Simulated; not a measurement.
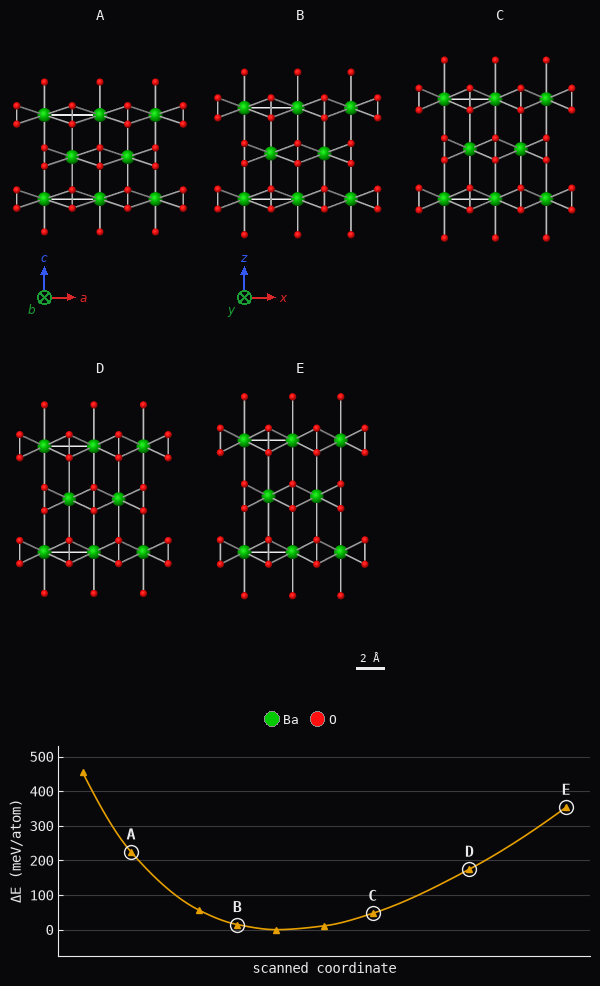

Frames of a one-coordinate scan of crystalline BaO₂ (I4/mmm). x, y and z are the Cartesian axes of the input. The picture is a ball-and-stick view of the conventional cell (2 times the calculation's cell), repeated 2 × 2 × 1 with one cell outlined, seen along the b axis. Lengths and directions refer to the drawn axes.

All numbers below come from an electronic-structure code, DFT PBE, scalar-relativistic, plane waves, PAW. Settings: plane-wave cutoff 420 eV; k-point mesh 12 × 12 × 12; occupations gaussian; smearing width 0.05 eV; no spin polarisation. Energies (free energies at the smearing named) are counted from the cell as listed in its source, which wasn't relaxed.

Q: Which coordinate changes from frame to frame?

A: The ratio of the cell's length along z to its lengths across, counted as 1 for the reference, is changed at fixed volume (a c/a path), with the atoms kept at their fractional coordinates. In the frames the relative ratio is 0.85 (A), 0.96 (B), 1.10 (C), 1.20 (D), 1.30 (E). The lowest computed point lies at the relative ratio 1.00 (0 meV/atom). The end points stand at 454 meV/atom (0.80) and 354 meV/atom (1.30). The unrelaxed reference is under a pressure of 2.9 GPa. The distortion keeps the space group I4/mmm. At the relative ratio 1.30 the cell of the drawing goes a 3.802 → 3.483 Å, b 3.802 → 3.483 Å, c 6.779 → 8.074 Å.

Time and hardware: 9 of the runs behind this (PBE single point; inputs of 3 atoms) took 4.6 to 5.1 s of wall time each (median 4.8 s), on one thread (processor not recorded). The program was a development build.
